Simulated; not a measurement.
System: FeCo, space group Pm-3m (No. 221).

Starting cell:
```xyz
2
Lattice="2.8570 0.0000 0.0000 0.0000 2.8570 0.0000 0.0000 0.0000 2.8570" Properties=species:S:1:pos:R:3 pbc="T T T"
Fe    1.4285    1.4285    1.4285
Co    0.0000    0.0000    0.0000
```

How it was computed, with an electronic-structure code: plane-wave density functional theory, PAW datasets, Gaussian smearing 0.05 eV: exchange couplings of a collinear magnet by the force theorem, energy is minus the sum of J e_i.e_j over ordered pairs of unit vectors (each pair twice, positive J parallel). Level: LDA, collinear spin. The state reached is ferromagnetic.

PAW set soft_2; wave cutoff 420 eV; k mesh 10×10×10.

Describe the result: the exchange couplings J of atom 1 (Fe) to its nearest 11 shells of magnetic neighbours. The cases: 2.47 Å; 2.86 Å; 4.04 Å; 4.74 Å; 4.95 Å; 5.71 Å; 6.23 Å; 6.39 Å; 7.00 Å; 7.42 Å 1; 7.42 Å 2.

The nearest shell has J = 38.1 meV, which favours parallel moments. The least value, −4.4 meV, is that of 2.86 Å, and the largest, 38.1 meV, that of 2.47 Å.

```
neighbour shell  exchange coupling J (meV)  number of such neighbours  partner atom
         2.47 Å                       38.1                          8             2
         2.86 Å                       -4.4                          6             1
         4.04 Å                       -1.3                         12             1
         4.74 Å                        1.8                         24             2
         4.95 Å                       -3.2                          8             1
         5.71 Å                       -1.9                          6             1
         6.23 Å                       -0.2                         24             2
         6.39 Å                        0.4                         24             1
         7.00 Å                       -1.1                         24             1
       7.42 Å 1                       -0.1                         24             2
       7.42 Å 2                        0.8                          8             2
```

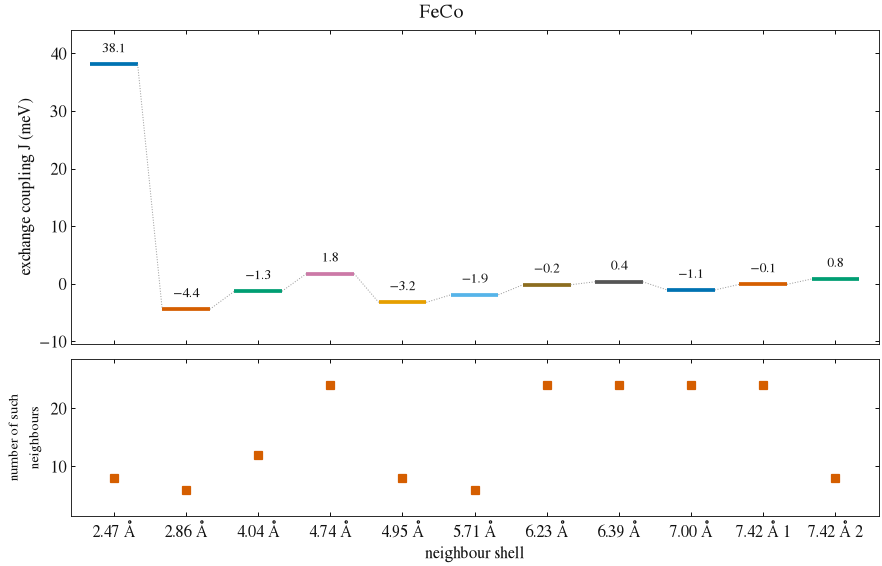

Run time: the LDA single point behind this (2 atoms in its input) needed 25 s on 4 threads of Intel Xeon Platinum 8488C (Sapphire Rapids), with a peak memory of 0.8 GiB. The command was `dft run input.yaml --threads 4 --pin off --max-ram 9216MiB --backend cpu --events-out ev --progress --plain --runs-dir out`. The host was shared, and the program was a development build.
